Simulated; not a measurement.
Given this structure:

Space group Imm2 (No. 44). a = 2.980 Å, b = 4.214 Å, c = 2.980 Å, α = 90.00°, β = 90.00°, γ = 90.00°
```csv
atom,site,symmetry,x,y,z
Mg,2a,mm2,0.0000,0.0000,0.0000
O,2b,mm2,0.0000,0.5000,0.9051
```

Interpret the file: composition, symmetry and coordination.

Answer. The solid is MgO. The atoms follow space group Imm2 (No. 44); the Bravais lattice is body-centred orthorhombic. The cell comprises 2 formula units: 2 Mg, 2 O. Mg bonds to six O in a distorted octahedral arrangement at 1.92 to 2.32 Å. The O atoms are each bonded to six Mg in a distorted octahedral arrangement at 1.92 to 2.32 Å. The bonds build a three-dimensional framework.

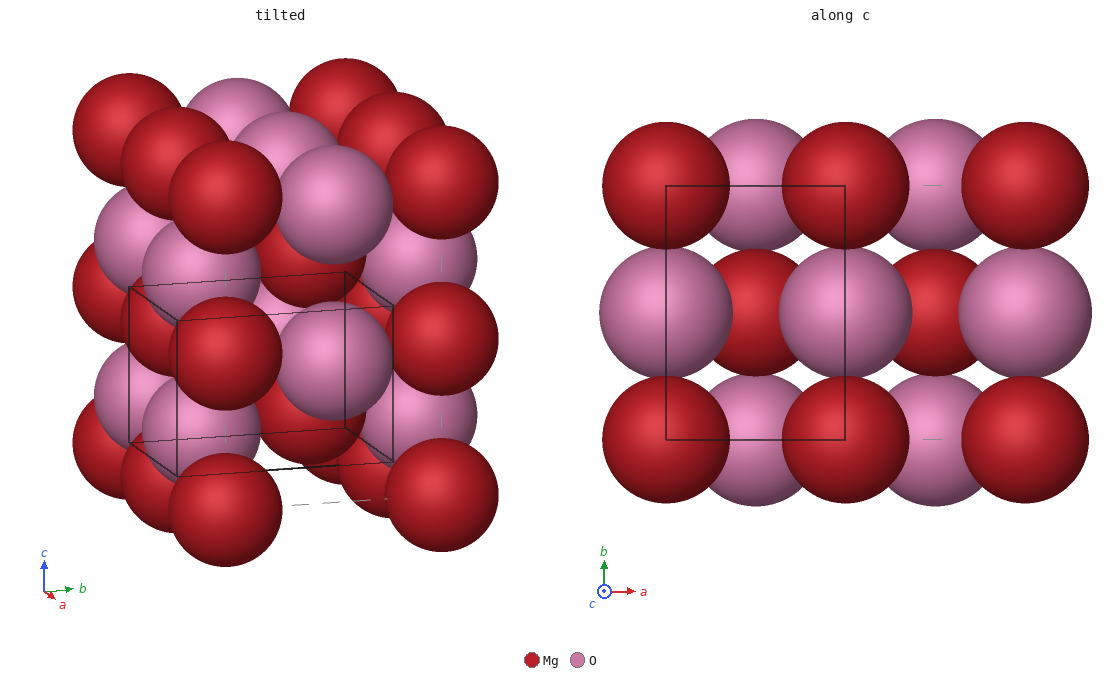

View slightly off an axis and along the c axis, drawn as a space-filling model. A 2×1×2 array of cells is drawn; the conventional unit cell has the solid edges. Colours: magnesium red, oxygen pink.

The structure comes from a measured structure from the Crystallography Open Database. The cell was then strained or its atoms displaced on purpose. An electronic-structure calculation with the program was run on it.

At this level of theory the run's own cell isn't at rest (compressed, at 8 GPa and force components up to 1.2 eV/Å), so its distances can differ from those at equilibrium, the more so the softer the solid.

Run time: the PBEsol single point behind this (2 atoms in its input) took 5.2 s of wall time on 2 threads of Intel Xeon at 2.5 GHz (Skylake/Cascade Lake), with a peak memory of 0.34 GiB. Command: `dft run input.yaml --threads 2 --pin off --max-ram 5120MiB --backend cpu --events-out ev --progress --plain --runs-dir out`. The host was shared, and the program was a development build.
